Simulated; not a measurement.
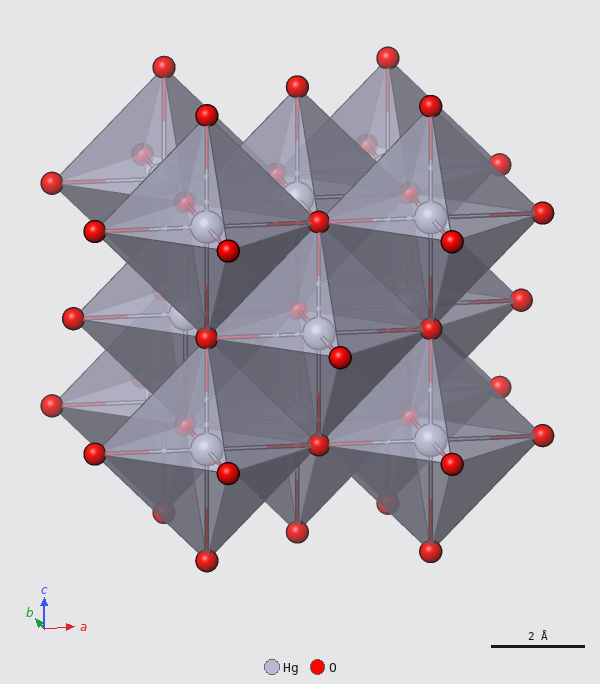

This is a symmetric starting cell of HgO. The picture is a polyhedral view of the conventional cell (4 times the calculation's cell), seen slightly off an axis. Lengths and directions refer to the drawn axes.

The calculation used DFT PBEsol, scalar-relativistic, plane waves, PAW. Set-up: plane-wave cutoff 420 eV; k-point mesh 14 × 14 × 14; occupations gaussian; smearing width 0.1 eV; no spin polarisation.

Now this is done to it. All lengths are scaled by +2.9 % (volume +8.9 %), the atoms keeping their fractional coordinates. No relaxation follows. The starting cell wasn't computed here and needn't be at equilibrium, so the pressure needn't be due to the change alone.

Input file:
```yaml
crystal:
  lattice:
    - [0.0, 2.5380279057, 2.5380279057]
    - [2.5380279057, 0.0, 2.5380279057]
    - [2.5380279057, 2.5380279057, 0.0]
  atoms:
    - { symbol: Hg, position: [0.0, 0.0, 0.0] }
    - { symbol: O, position: [0.5, 0.5, 0.5] }
basis:
  ecutwfc: 420
kpoints:
  mp_grid: { grid: [14, 14, 14] }
hamiltonian:
  xc: pbesol
scf:
  occupations: { method: gaussian, width: 0.1 }
output:
  forces: true
  stress: true
  eigenvalues: true
```

Q: What does the calculation give for the changed structure?

A: Near-neighbour distances before and after: Hg–O 2.467 → 2.538 Å. The space group stays Fm-3m (No. 225). The pressure is −13.6 GPa (not all of it need come from the change, since the unchanged cell can be under pressure at this level too). All forces vanish by symmetry.

The changed structure in the same view:

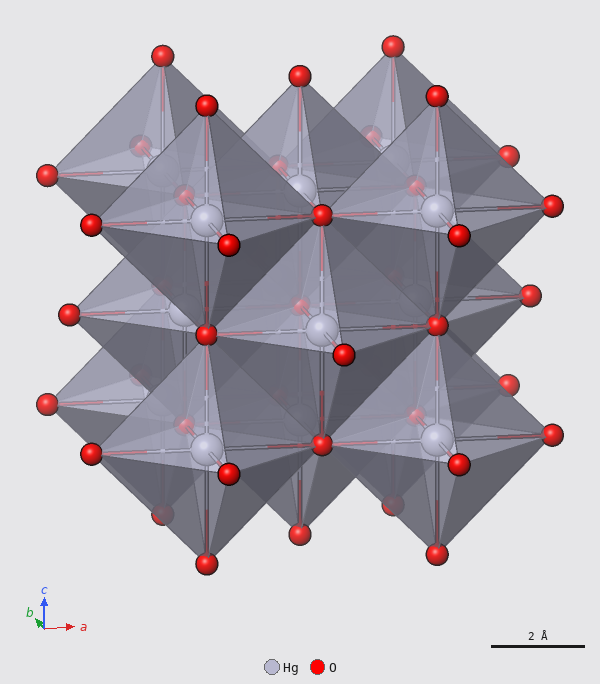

Time and hardware: the PBEsol single point behind this (2 atoms in its input) took 2.6 s of wall time on one thread (processor not recorded). The program was a development build.
